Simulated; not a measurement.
**Two runs on PtTe**

System: PtTe (R-3m, 4 atoms in the cell).
Method of run 1: DFT PBE, scalar-relativistic, plane waves, PAW, no spin polarisation.

The structure derives from an entry of the Crystallography Open Database. Text and figures count atoms from 1; the logs count them from 0 in places.

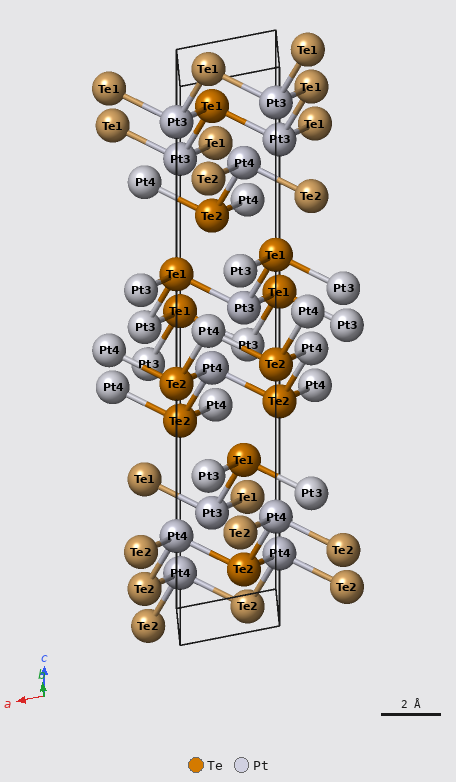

**Figure 1.** The structure as given in the input (ball-and-stick view of the cell 3 times as large as that of the calculation, set on its symmetry axes, seen at an oblique angle; neighbours outside the cell are drawn fainter; atoms are numbered from 1 in the order of the input).

Input, run 1:
```yaml
crystal:
  lattice:
    - [-1.9815661262, 3.4321732092, 0.0]
    - [-3.9631322524, 0.0, 0.0]
    - [-1.9815661262, 1.1440577364, 6.6610334788]
  atoms:
    - { symbol: Te, position: [0.402, 0.402, 0.794] }
    - { symbol: Te, position: [0.598, 0.598, 0.206] }
    - { symbol: Pt, position: [0.129666667, 0.129666667, 0.611] }
    - { symbol: Pt, position: [0.870333333, 0.870333333, 0.389] }
basis:
  ecutwfc: 500
  fft_grid_basis: typed
kpoints:
  mp_grid: { grid: [9, 9, 8] }
hamiltonian:
  xc: pbe
  pseudopotentials: { kind: paw }
scf:
  occupations: { method: gaussian, width: 0.05 }
output:
  forces: true
  stress: true
  eigenvalues: true
  bader: true
  write_density: true
  volumetric_format: npy
  elf: true
```

Command:
```bash
dft run input.yaml --threads 2 --pin off --max-ram 4096MiB --backend cpu --events-out ev --progress --plain --runs-dir out
```

Hardware: 2 threads of Arm Neoverse N1, 98 GiB of memory available, shared host.

Output, shortened to warnings, some set-up lines, iterations and results (run 1):
```
Warning: crystal.symmetry: narrowed to the stabiliser of the k-point mesh — unitary ops 12 → 4; excluded 8 operations that carry a point of the 9×9×8 mesh (shift [0, 0, 0]) off the mesh (the run samples exactly the mesh kpoints.mp_grid names, as under crystal.symmetry.detect: false, and its converged state has the mesh's symmetry, not the crystal's; ε∞, the Born charges and the force constants of …
Basis set: ecut = 500 eV, 2311 PW (Γ), exchange–correlation on 60×60×108 points (8 copies of the dense FFT grid, shifted against one another)
Symmetry: 4 space group operations
k-points: 185 of 648
Initial density: superposition of atomic densities (neutral atoms: chi_scale 0, normalization atom), corrected by the library's trained network
[...]
SCF iter   1: F=—  HF=-39007.236273 eV  |F-HF|=—  |Δ(HF+E_count)|=         —  Δρ=4.36e-3  dr2=1.74e-2  ethr=1.77e-3  ⟨swp⟩=6.5  Hψ=30447  notcnv=0  defer=9
SCF iter   2: F=—  HF=-39007.238122 eV  |F-HF|=—  |Δ(HF+E_count)|=   1.85e-3  Δρ=2.56e-3  dr2=1.10e-2  ethr=2.56e-5  ⟨swp⟩=2.3  Hψ=14808  notcnv=0  defer=424
SCF iter   3: F=—  HF=-39007.235526 eV  |F-HF|=—  |Δ(HF+E_count)|=   2.60e-3  Δρ=5.59e-4  dr2=5.00e-4  ethr=1.62e-5  ⟨swp⟩=2.0  Hψ=12787  notcnv=0  defer=424
SCF iter   4: F=—  HF=-39007.235444 eV  |F-HF|=—  |Δ(HF+E_count)|=   8.22e-5  Δρ=1.38e-4  dr2=1.77e-5  ethr=7.36e-7  ⟨swp⟩=2.0  Hψ=11960  notcnv=0  defer=424
SCF iter   5: F=—  HF=-39007.235446 eV  |F-HF|=—  |Δ(HF+E_count)|=   2.03e-6  Δρ=5.59e-5  dr2=3.43e-6  ethr=2.60e-8  ⟨swp⟩=2.0  Hψ=12595  notcnv=0  defer=424
SCF iter   6: F=-39007.235446 eV  HF=-39007.235446 eV  |F-HF|=1.68e-8  |Δ(HF+E_count)|=   5.93e-7  Δρ=1.10e-5  dr2=8.39e-8  ethr=1.47e-10  ⟨swp⟩=9.3  Hψ=40139  notcnv=0
SCF 1 converged in 6 iterations: F = -39007.235446 eV  dr2 = 8.39e-8
SCF converged after 6 iterations
Free energy (F): -39007.235446 eV
Harris-Foulkes:  -39007.235446 eV  (|F-HF|=1.68e-8)
Internal energy: -39007.233906 eV  (E = F + TS)
E sigma→0 (E₀):  -39007.234676 eV
Entropy (-TS):   -0.001540 eV (-0.385 meV/atom)
Fermi energy:    14.573371 eV
--- Per-component energies (eV) ---
  E_band       = -924.722813
  E_kinetic    = 1642.022691
  E_local      = -6983.852794  (includes V_loc(G=0)·N_el)
  E_nonlocal   = -221.637287
  E_hartree    = 3397.714019
  E_xc         = -774.351733
  E_vxc        = -816.978429  (∫ρ·V_xc dr)
  E_paw        = -28234.218305  (= ΣΔE_a)
  E_vpaw       = -1339.723555  (= ΣTr[D̂ρ^β])
  E_aug_tail   = 0.000223  (compensation charges beyond the density's cutoff)
  E_ewald      = -7832.910721
  E_smearing   = -0.001540  (= −TS)
  E_closure    = 0.000000  (closes the sum)
  Σ components = -39007.235446   (vs F -39007.235446, Δ=0.00e0)
--- Forces (eV/Å), atoms counted from 1 ---
  atom   1  Te    -0.00045413     0.00026219     0.32919450
  atom   2  Te     0.00045413    -0.00026219    -0.32919450
  atom   3  Pt    -0.01005299     0.00580410    -0.10402533
  atom   4  Pt     0.01005299    -0.00580410     0.10402533
  max |Σ_I F_I| component: 0.00e0 eV/Å
--- Stress (GPa, compression-positive) ---
        5.348245      -0.011260       0.046723
       -0.011260       5.335244      -0.026975
        0.046723      -0.026975       4.193724
  P = ⅓ Tr σ = 4.9591 GPa (49.591 kbar)
--- Bader charges: 4 sites ---
  site symbol  charge [e]  shift [e]
     0     Te      0.4034     0.0014
     1     Te      0.4034     0.0014
     2     Pt     -0.4034     0.0014
     3     Pt     -0.4034     0.0014
  estimated error of the sums over rays = 3.9e-4 e
```

Run 2 used a changed input.

The two runs side by side:

| quantity | run 1 | run 2 |
| --- | --- | --- |
| outcome | converged | converged |
| free energy per atom (eV) | −9751.8089 | −9751.8047 |
| energy per atom, smearing taken to zero (eV) | −9751.8087 | −9751.8045 |
| gap on the mesh (eV) | 0.00 | 0.00 |
| pressure (GPa) | 4.96 | 5.43 |
| largest force (eV/Å) | 0.329 | 0.637 |
| SCF iterations | 6 | 7 |
| irreducible k-points | 185 | 325 |
| plane waves at Γ | 2311 | 2311 |
| wall time (shared host) | 82 s | 2.5 min |

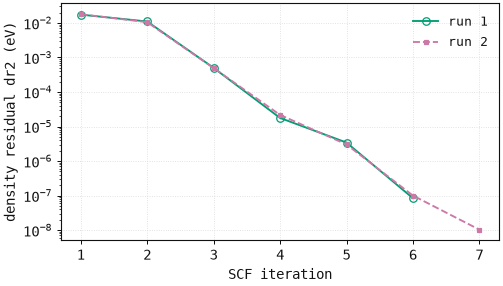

**Figure 2.** Convergence of the two runs: density residual dr2 against the SCF iteration. Run 1 takes 6 iterations in all, and run 2 takes 7.

What was changed in the input?

The change (lines with − go, lines with + come):
```diff
-    - { symbol: Te, position: [0.402, 0.402, 0.794] }
+    - { symbol: Te, position: [0.3895501577, 0.4077641105, 0.7912317829] }
-  elf: true
```

With the same functional and potentials, run 2 lies 4.1 meV per atom higher. The pressure goes from 4.96 to 5.43 GPa. The largest force goes from 0.329 to 0.637 eV/Å. The SCF takes 7 iterations against 6. The irreducible k-points go from 185 to 325. On the same kind of shared host run 2 took about 1.8 times as long.

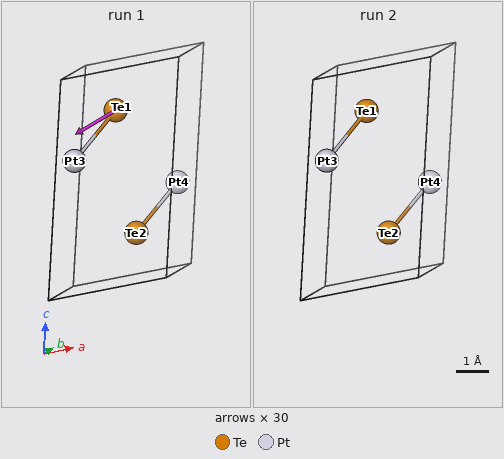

**Figure 3.** The two input geometries at one scale (ball-and-stick view of the cell of the calculation, seen slightly off an axis). The pink arrows on the first give the shifts of the atoms relative to the cell, magnified 30 times. Te1 moves most: 0.050 Å. Pt stays in place. The lattice vectors keep their values. Among the contacts that change: Te1–Pt3 2.593 → 2.558 Å.

Output, shortened to warnings, some set-up lines, iterations and results (run 2):
```
Basis set: ecut = 500 eV, 2311 PW (Γ), exchange–correlation on 60×60×108 points (8 copies of the dense FFT grid, shifted against one another)
Symmetry: 1 space group operations
k-points: 325 of 648 (time reversal used)
Initial density: superposition of atomic densities (neutral atoms: chi_scale 0, normalization atom), corrected by the library's trained network
[...]
SCF iter   1: F=—  HF=-39007.219820 eV  |F-HF|=—  |Δ(HF+E_count)|=         —  Δρ=4.39e-3  dr2=1.79e-2  ethr=1.77e-3  ⟨swp⟩=6.4  Hψ=53499  notcnv=0  defer=20
SCF iter   2: F=—  HF=-39007.221541 eV  |F-HF|=—  |Δ(HF+E_count)|=   1.72e-3  Δρ=2.53e-3  dr2=1.05e-2  ethr=2.63e-5  ⟨swp⟩=2.3  Hψ=26034  notcnv=0  defer=721
SCF iter   3: F=—  HF=-39007.218986 eV  |F-HF|=—  |Δ(HF+E_count)|=   2.55e-3  Δρ=5.64e-4  dr2=4.93e-4  ethr=1.54e-5  ⟨swp⟩=2.0  Hψ=22520  notcnv=0  defer=721
SCF iter   4: F=—  HF=-39007.218899 eV  |F-HF|=—  |Δ(HF+E_count)|=   8.69e-5  Δρ=1.51e-4  dr2=2.17e-5  ethr=7.25e-7  ⟨swp⟩=2.0  Hψ=21059  notcnv=0  defer=721
SCF iter   5: F=—  HF=-39007.218895 eV  |F-HF|=—  |Δ(HF+E_count)|=   3.40e-6  Δρ=5.36e-5  dr2=3.02e-6  ethr=3.19e-8  ⟨swp⟩=2.0  Hψ=22106  notcnv=0  defer=721
SCF iter   6: F=—  HF=-39007.218895 eV  |F-HF|=—  |Δ(HF+E_count)|=   3.40e-7  Δρ=1.17e-5  dr2=1.00e-7  ethr=4.44e-9  ⟨swp⟩=2.0  Hψ=17156  notcnv=0  defer=721
SCF iter   7: F=-39007.218895 eV  HF=-39007.218895 eV  |F-HF|=2.42e-9  |Δ(HF+E_count)|=   5.72e-8  Δρ=3.23e-6  dr2=1.03e-8  ethr=1.47e-10  ⟨swp⟩=10.3  Hψ=56203  notcnv=0
SCF 1 converged in 7 iterations: F = -39007.218895 eV  dr2 = 1.03e-8
SCF converged after 7 iterations
Free energy (F): -39007.218895 eV
Harris-Foulkes:  -39007.218895 eV  (|F-HF|=2.42e-9)
Internal energy: -39007.217244 eV  (E = F + TS)
E sigma→0 (E₀):  -39007.218070 eV
Entropy (-TS):   -0.001651 eV (-0.413 meV/atom)
Fermi energy:    14.580143 eV
--- Per-component energies (eV) ---
  E_band       = -925.207147
  E_kinetic    = 1642.361526
  E_local      = -7015.142295  (includes V_loc(G=0)·N_el)
  E_nonlocal   = -221.624317
  E_hartree    = 3413.066055
  E_xc         = -774.480064
  E_vxc        = -817.150852  (∫ρ·V_xc dr)
  E_paw        = -28234.262267  (= ΣΔE_a)
  E_vpaw       = -1339.785845  (= ΣTr[D̂ρ^β])
  E_aug_tail   = 0.000222  (compensation charges beyond the density's cutoff)
  E_ewald      = -7817.136104
  E_smearing   = -0.001651  (= −TS)
  E_closure    = -0.000000  (closes the sum)
  Σ components = -39007.218895   (vs F -39007.218895, Δ=0.00e0)
--- Forces (eV/Å), atoms counted from 1 ---
  atom   1  Te    -0.07082322     0.37444459     0.51066161
  atom   2  Te     0.00417868    -0.02055375    -0.36660368
  atom   3  Pt     0.05488352    -0.33788087    -0.23080048
  atom   4  Pt     0.01175923    -0.01600943     0.08673747
  max |Σ_I F_I| component: 5.08e-6 eV/Å
--- Stress (GPa, compression-positive) ---
        6.590915      -0.142478      -0.098200
       -0.142478       5.064011       0.767920
       -0.098200       0.767920       4.633014
  P = ⅓ Tr σ = 5.4293 GPa (54.293 kbar)
--- Bader charges: 4 sites ---
  site symbol  charge [e]  shift [e]
     0     Te      0.4129     0.0016
     1     Te      0.4025     0.0014
     2     Pt     -0.4110     0.0016
     3     Pt     -0.4043     0.0014
  estimated error of the sums over rays = 4.0e-4 e
```

For both runs: Spin–orbit coupling is left out, which matters for Pt. For run 1: Warnings: the k-point mesh lowers the symmetry that the run can use. For run 2: The cell is under a pressure of 5.4 GPa at this level, so it is not at its volume of zero pressure.
